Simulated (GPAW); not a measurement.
System: Ti (space group P6_3/mmc).

Calculation (GPAW 26.7.0): PAW DFT in plane waves, on a grid or in atomic orbitals, no spin polarisation; energies at scaled volumes of the given cell, shape and fractions fixed, counted from the fit's minimum, third-order Birch-Murnaghan fit. All runs: no spin polarisation.

| setting | value |
| --- | --- |
| occupations | Fermi–Dirac |
| smearing width | 0.05 eV |
| wave cutoff | 600 eV |

Settings that differ: r2SCAN: k mesh 8×8×5, potentials GPAW-PAW-data-sets-(gpaw-data-1.2.1); PBEsol: k mesh 10×10×6, potentials PAW-data-sets-made-by gpaw-setup-for-the-functional.

Predict the pressure against volume, with one curve for each functional. The cases: r2SCAN; PBEsol.

The fitted equilibrium volumes, smallest first, are PBEsol 16.798, r2SCAN 17.378 Å³/atom. The fitted bulk moduli, smallest first, are PBEsol 117.9, r2SCAN 118.3 GPa. For r2SCAN, the pressure falls from 5.23 GPa at volume 16.58 Å³/atom to −8.31 GPa at 18.69 Å³/atom, and changes sign near 17.26 Å³/atom. For PBEsol, the pressure falls from 0.66 GPa at volume 16.58 Å³/atom to −11.31 GPa at 18.69 Å³/atom, and changes sign near 16.67 Å³/atom.

r2SCAN:
```csv
volume (Å³/atom),pressure (GPa)
16.58,5.23
16.93,2.43
17.28,-0.13
17.64,-2.46
17.99,-4.60
18.34,-6.54
18.69,-8.31
```

PBEsol:
```csv
volume (Å³/atom),pressure (GPa)
16.58,0.66
16.93,-1.83
17.28,-4.10
17.64,-6.17
17.99,-8.05
18.34,-9.76
18.69,-11.31
```

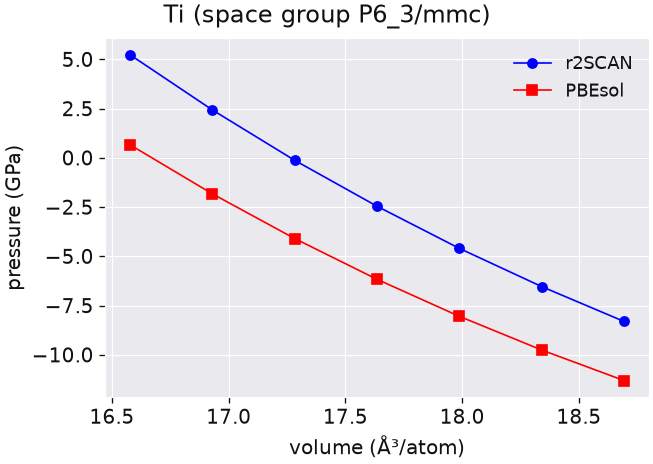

Keep in mind: the fit and the printed pressures may not fully agree, or the minimum may lie near the end of the range (r2SCAN); the atomic fractions, and in a volume scan the shape, are frozen while scaling, which makes layered, chain and framework solids too stiff.

Wall times with 2 atoms in the input: r2SCAN equation of state, 2.3 min on 4 MPI ranks of Arm Neoverse V1; PBEsol equation of state, 2.6 min on one thread of Intel Xeon 6975P-C (Granite Rapids). Each time covers all that its run computed. The hosts were shared with other jobs.
